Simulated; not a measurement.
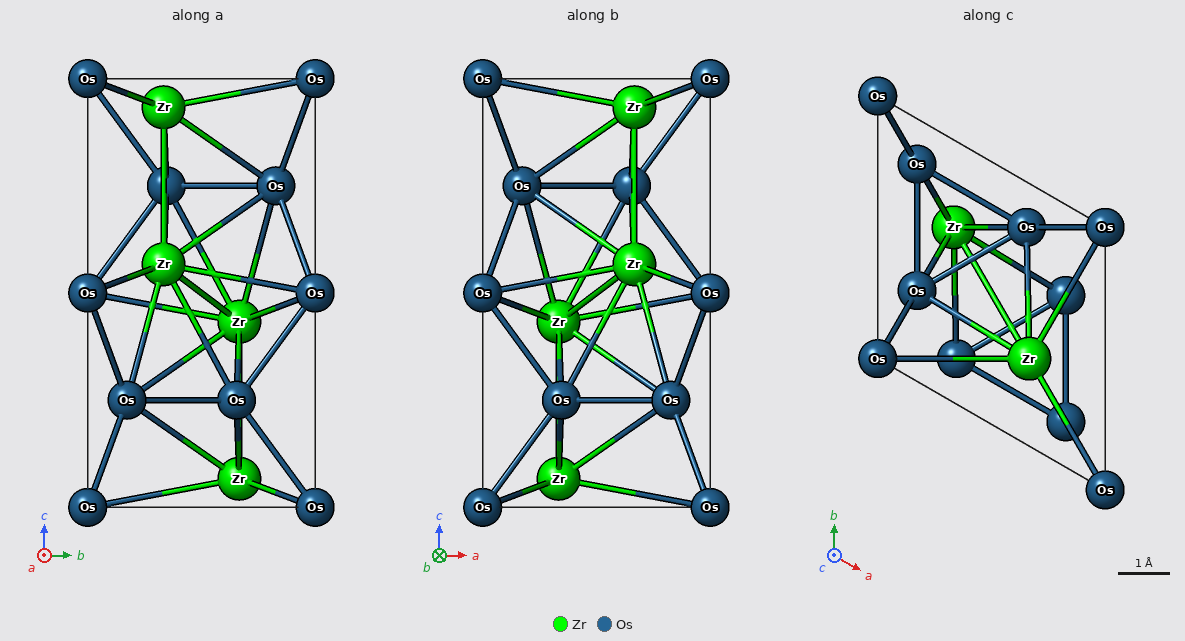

Structure drawing (ball-and-stick), viewed along the a axis, along the b axis and along the c axis. The outline marks the conventional unit cell.

The box has a = 5.24 Å, b = 5.24 Å, c = 8.55 Å, α = 90.00°, β = 90.00°, γ = 120.00°.

Bonding distances used: Os–Os up to 2.82 Å, Os–Zr up to 3.42 Å, Zr–Zr up to 3.50 Å (cut-off distances).

The composition is ZrOs₂.

### Give the space group.

P6_3/mmc (No. 194), with Zr on 4f, Os on 6h and Os on 2a.

### How do the bonded atoms link up through the crystal?

The bonds build a three-dimensional framework.

It goes back to a structure as deposited in the Crystallography Open Database. The geometry comes from a coarse first relaxation with DFT PBE, scalar-relativistic, plane waves, PAW.

Run time: the PBE cell relaxation behind this (12 atoms in its input) took 1.9 min (wall time) on one thread of Arm Neoverse V1, with a peak memory of 0.6 GiB. The host was shared with other jobs. The program was a development build.
